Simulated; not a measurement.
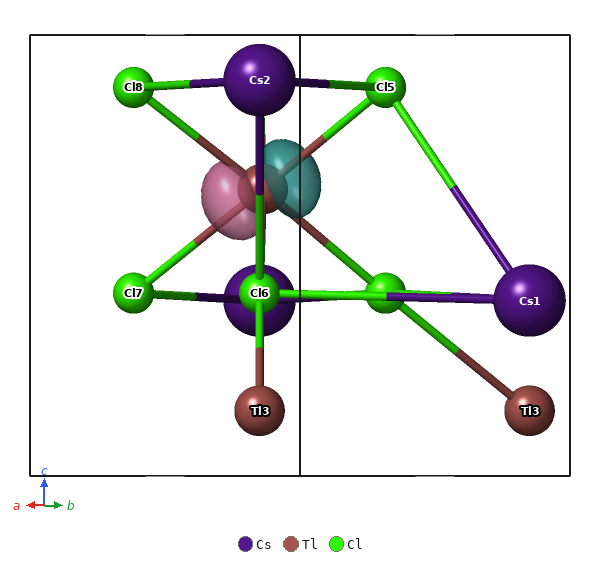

CsTlCl₃: one atom of the 10-atom cell (and its periodic copies) was moved a little. Density after less density before, teal at +0.2 and pink at −0.2 e/Å³, seen along [110]; cell a = 7.90 Å, b = 7.90 Å, c = 7.90 Å, α = 60.00°, β = 60.00°, γ = 60.00°. The lobes lie largely inside the PAW sphere, where the density is a smoothed one.

Space group Fm-3m. The cell comes from a database of computed structures, not from a measurement.

Computed with DFT PBE, scalar-relativistic, plane waves, PAW.

### Which atom moved, and which way?

Tl4 moved towards the teal lobe, to the right in the picture. In the run the shift was 0.05 Å roughly along [−2 1 1] in the axes of the cell drawn.

### How much does the computed force on the atom change?

The force on it changes by 0.41 eV/Å along the move, against it: a stiffness of about 8.3 eV/Å² for this sublattice shift.

Run times: of two timed runs behind this (inputs of 10 atoms), the shorter needed 48 s of wall time and the longer 92 s, on 2 threads of Arm Neoverse N1. The hosts were shared, and the program was a development build.
